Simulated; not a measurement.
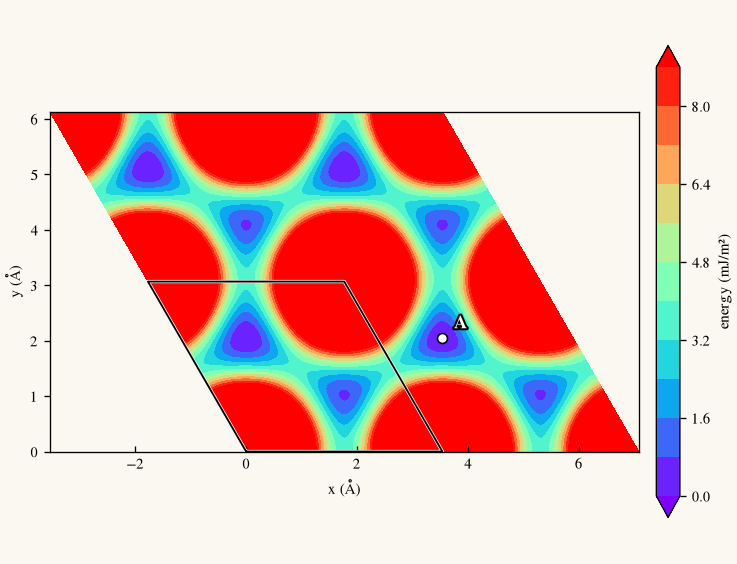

A bilayer of two PtS₂ sheets (1T type) (6 atoms in the cell). The upper layer of a bilayer is slid over the lower one; relaxed at each slide: nothing; the origin of the map has S4 above S3; the distance between the facing planes is held at 3.69 Å. Places are given modulo a cell vector. The map is drawn in real space over the plane of the slide. The scan uses a 6 × 6 grid; 10 points were computed and 26 follow by symmetry. Energies: mJ/m², counted from the lowest grid point. At a held distance the lowest stacking need not be the one that binds best once the distance relaxes. The calculation used an electronic-structure code, DFT PBE+D3(BJ), scalar-relativistic, plane waves, PAW. Settings: cutoff 420 eV, k-mesh 9×9×1, gaussian smearing 0.05 eV, no spin polarisation.

In the figure: filled contours, the outline of one cell of the 2 × 2 shown, one colour for all values above the top of the scale, the point A. Between grid points the surface is interpolated.

> What is the easiest way out of the well at A, and how high is the barrier?

The easiest path leads from the well at (2/6, 4/6) of the cell vectors to the well at (4/6, 2/6) of the cell vectors, about 0.68 mJ/m² higher. Its highest point lies about 3.4 mJ/m² above the bottom of the first well on the interpolated surface, at (0/6, 3/6) of the cell vectors. Seen from the upper well the barrier is about 2.7 mJ/m². This is the barrier on the constrained surface; relaxing the other coordinates would change it.

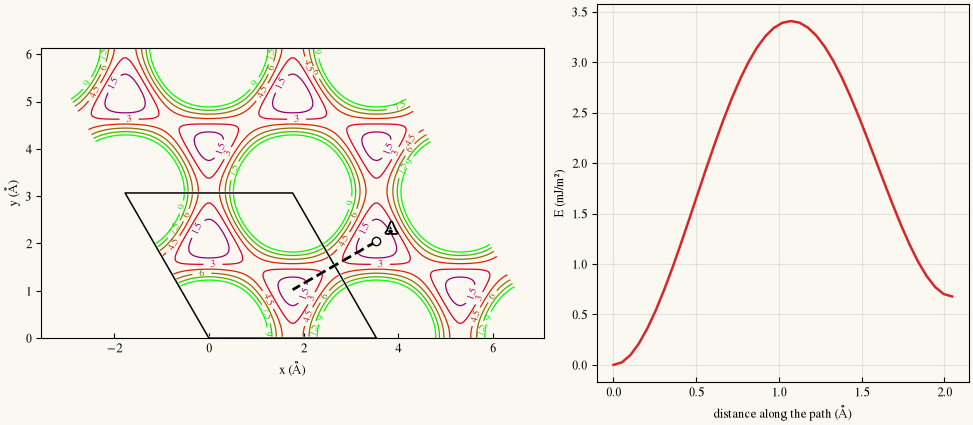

The picture shows contour lines labelled in mJ/m² (none above 9), a line along the lowest path, the outline of one cell of the 2 × 2 shown, the energy along the path at the right. Between grid points the surface is interpolated.

PAW datasets: the set soft_1.

The run behind this (6 atoms in its input) took 8.3 min (wall time) on one thread of Arm Neoverse N1. Command: `dft run input.yaml --threads 1 --pin off --max-ram 3072MiB --backend cpu --events-out ev --progress --plain --runs-dir out`. The host was shared with other jobs. The program was a development build.
